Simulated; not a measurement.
Consider MgSc.

The calculation's input:

```
crystal:
  lattice:
    - [3.59645124, 0.0, 0.0]
    - [0.0, 3.59645124, 0.0]
    - [0.0, 0.0, 3.59645124]
  atoms:
    - { symbol: Mg, position: [0.0, 0.0, 0.0] }
    - { symbol: Sc, position: [0.5, 0.5, 0.5] }
kpoints:
  mp_grid: { grid: [10, 10, 10] }
scf:
  occupations: { method: fermi_dirac, width: 0.1 }
hamiltonian:
  xc: r2scan
  pseudopotentials: { kind: paw }
relax:
  f_tol: 0.002
  max_steps: 80
  cell: {}
output:
  forces: true
  stress: true
  write_density: true
  write_potential: true
  elf: true
  volumetric_format: npy
```

Launched as:

```sh
dft run input.yaml --threads 1 --pin off --max-ram 3072MiB --backend cpu --events-out ev --progress --plain --runs-dir out
```

Below, planes, directions and counts refer to the conventional cell (a = 3.60 Å, b = 3.60 Å, c = 3.60 Å, α = 90.00°, β = 90.00°, γ = 90.00°).

Space group Pm-3m; a structure from a database of computed crystals, not necessarily the ambient phase; computed without spin polarisation.

All numbers below come from DFT, r2SCAN, PAW with the program's default frozen-core files, scalar-relativistic; relaxation of cell and atoms.

> What can the converged valence pseudo-density and electron localisation function tell about the bonding?

Mg–Sc (3.12 Å): ρ at the midpoint is about 0.11 e/Å³; the ELF is about 0.30 at the midpoint.

> Metal or insulator at this level of theory?

It has no gap at the Fermi level at this level of theory.

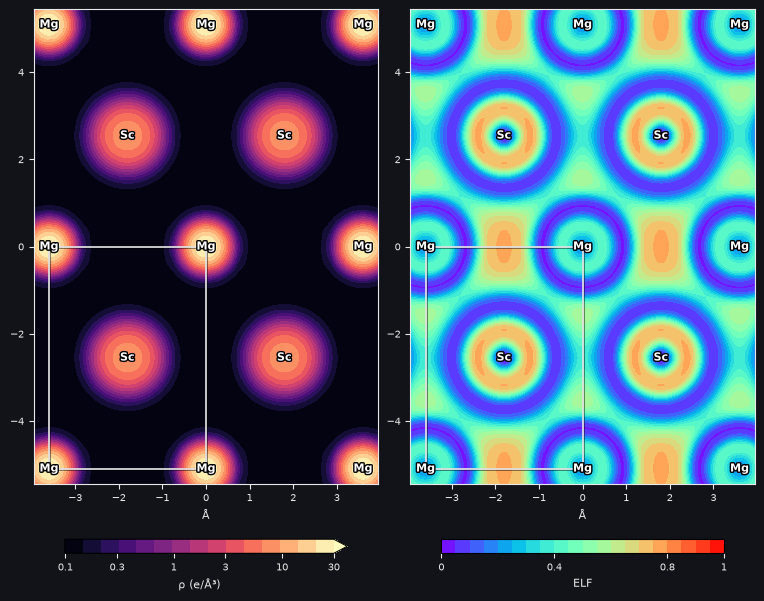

Computed valence pseudo-density and electron localisation function on the (11̄0) plane of the conventional cell, in this order. 

Core electrons are frozen (PAW), and the valence fields are smoothed inside the atomic spheres.

The r2SCAN relaxation behind this (2 atoms in its input) needed 10 s on one thread of Intel Xeon Platinum 8488C (Sapphire Rapids), with a peak memory of 0.51 GiB. The host was shared, so the time is rough. The program was a development build.
